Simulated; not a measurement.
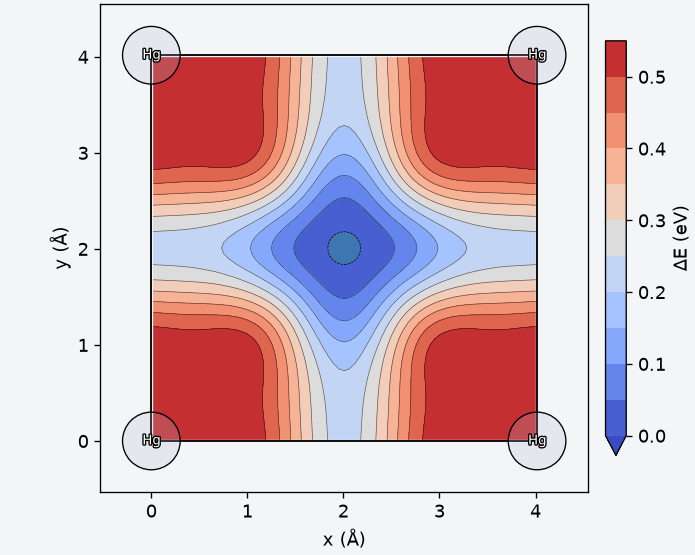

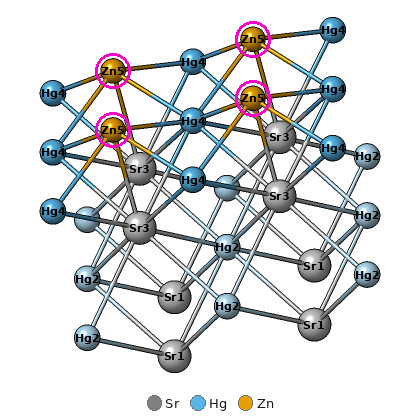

Energy landscape of Zn on a SrHg(100) slab cut from the Pm-3m phase (4 atoms of substrate and one adsorbate in a 1 × 1 cell). 
- One Zn atom a 1 × 1 cell is placed over a mesh of places on the rigid (1 0 0) surface, and only its height is relaxed.
- Places are given modulo a cell vector. The map is drawn in real space over the plane of the surface.
- Grid: 6 × 6 points.
- Energies are in eV, from the lowest grid point.
- With one adsorbate in each 1 × 1 cell, its nearest image is 4.0 Å away, so neighbouring adsorbates interact.
- The calculation used DFT PBE, scalar-relativistic, plane waves, PAW.

In the figure: filled contours, labelled circles for the atoms of the top layer and small ones for the second layer, the outline of one cell of the plane. Between grid points the surface is interpolated. The second picture is the structure at the lowest point; rings mark the moved atoms.

Question: Describe this landscape.

Answer: The lowest grid point is at a fourfold hollow over a second-layer Sr atom, (3/6, 3/6) of the cell vectors. The highest grid point, the top site over a surface Hg atom, (0/6, 0/6) of the cell vectors, lies 0.547 eV above the lowest. On the interpolated surface the easiest way out of the lowest well to its copy in the next cell or period passes a barrier of about 0.23 eV. At the lowest point the adsorbate has 1 Sr at 3.08 Å and 4 Hg at 3.06 Å as nearest neighbours, at the highest 1 Hg at 2.72 Å. Its relaxed height above the top atom is 1.14 Å at the lowest and 2.72 Å at the highest point.

The values on the grid:

```
place along a₂ ↓, place along a₁ →    0/6    1/6    2/6    3/6    4/6    5/6
                               5/6  0.538  0.527  0.439  0.207  0.439  0.527
                               4/6  0.450  0.439  0.309  0.080  0.309  0.439
                               3/6  0.230  0.207  0.080  0.000  0.080  0.207
                               2/6  0.450  0.439  0.309  0.080  0.309  0.439
                               1/6  0.538  0.527  0.439  0.207  0.439  0.527
                               0/6  0.547  0.538  0.450  0.230  0.450  0.538
```
